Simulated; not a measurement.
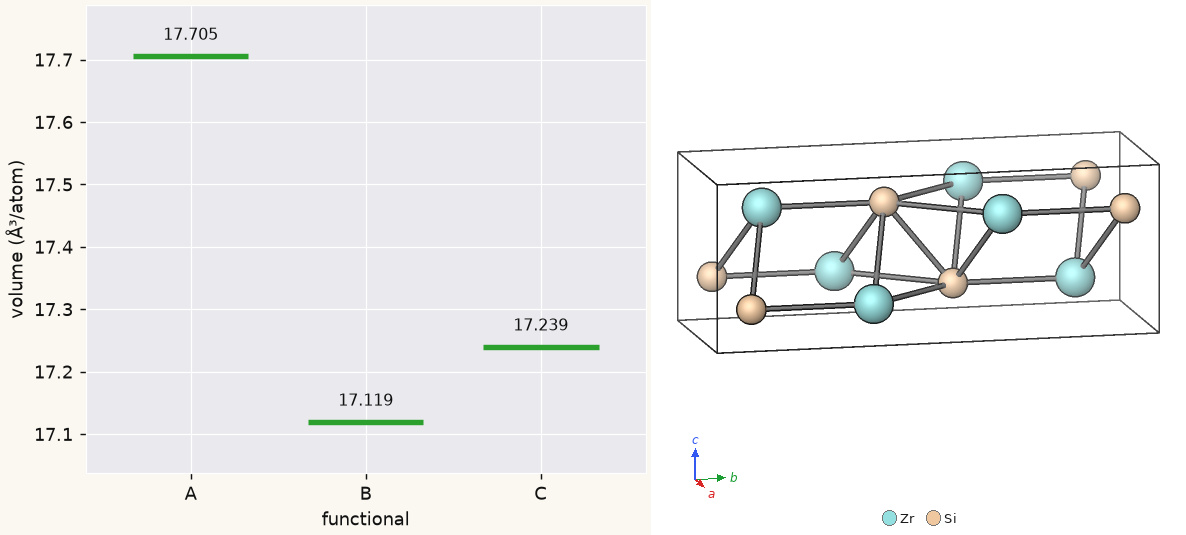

The picture above shows the volume by functional for ZrSi, space group Cmcm (No. 63). The labels are replaced by letters. In alphabetical order the cases are: PBE; PBE+D3(BJ); PBEsol. The conventional cell is drawn beside the plot.

Cell as given: a = 5.304 Å, b = 5.304 Å, c = 3.748 Å, α = 90.00°, β = 90.00°, γ = 138.43°; 4 atoms.

Computed with an electronic-structure code: volume and cell lengths of one structure relaxed by several density functionals; plane waves with PAW datasets, Γ-centred k mesh. All runs: no spin polarisation.

occupations Gaussian; smearing width 0.1 eV.

The space group named is that of the starting cell.

**Which letter stands for which functional?**

A: PBE (17.7 Å³/atom); B: PBE+D3(BJ) (17.1 Å³/atom); C: PBEsol (17.2 Å³/atom).

Run times: 3 of the runs behind this needed 2 to 3.1 min of wall time each, on one thread of Intel Xeon Platinum 8259CL (Skylake/Cascade Lake) or Intel Xeon Platinum 8488C (Sapphire Rapids). Shared hosts; development build.
